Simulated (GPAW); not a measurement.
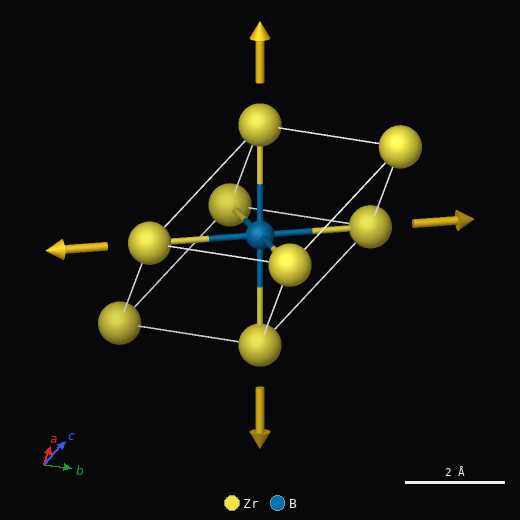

ZrB, rock salt (NaCl type), space group Fm-3m (No. 225). The run's cell of 2 atoms is drawn unstrained, with atoms on its boundary repeated; the arrows mark the Cartesian directions x and y, along which it is stretched or compressed while the other dimension is held. The atoms keep their fractional positions. The cell is a structure as deposited in the Crystallography Open Database.

Alike in all runs: GPAW 26.7.0; functional PBEsol; potentials PAW data sets generated in the run's folder for this functional; cutoff 800 eV; k mesh 10 × 10 × 10 on the run's cell of 2 atoms; occupations fermi-dirac, width 0.05 eV; no spin polarisation; no spin-orbit coupling. Stress is positive in compression, averaged over the directions named.

| strain (%) | ΔE (meV/atom) | stress along x/y (GPa) | stress across, z (GPa) |
| --- | --- | --- | --- |
| −4 | 274.2 | 62.16 | 38.03 |
| −2 | 112.4 | 44.10 | 33.13 |
| −1 | 50.4 | 35.98 | 30.82 |
| 0 | 0.0 | 28.56 | 28.56 |
| +1 | ? | ? | ? |
| +2 | -69.7 | 15.75 | 24.25 |
| +4 | -103.3 | 5.25 | 20.34 |

Fit the stress along the strain with a parabola, read off its slope at zero strain, and fill in the missing row.

Answer. The slope at zero strain is -711 GPa per unit strain, so the clamped-ion biaxial stiffness at fixed height (C11 + C12 in these axes where the plane is isotropic) is about 710 GPa. The fit puts the stress at +1 % at 21.81 GPa. The run gave 21.84 GPa along, 26.37 GPa across and ΔE = -39.7 meV/atom.

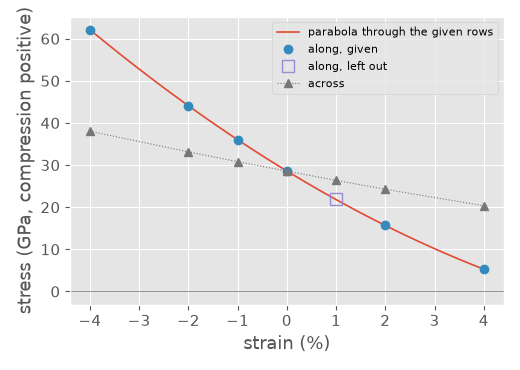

Stress against strain.

Caveat: the density grid can change from cell to cell, which puts small steps into energies and stress; the slope belongs to a cell under 29 GPa of compression, not to the crystal at rest.

Run times: 7 timed runs behind this (PBEsol single point; inputs of 2 atoms) took 23 to 46 s of wall time each (median 45 s), on one thread of Arm Neoverse V2. The hosts were shared, so the times are rough.
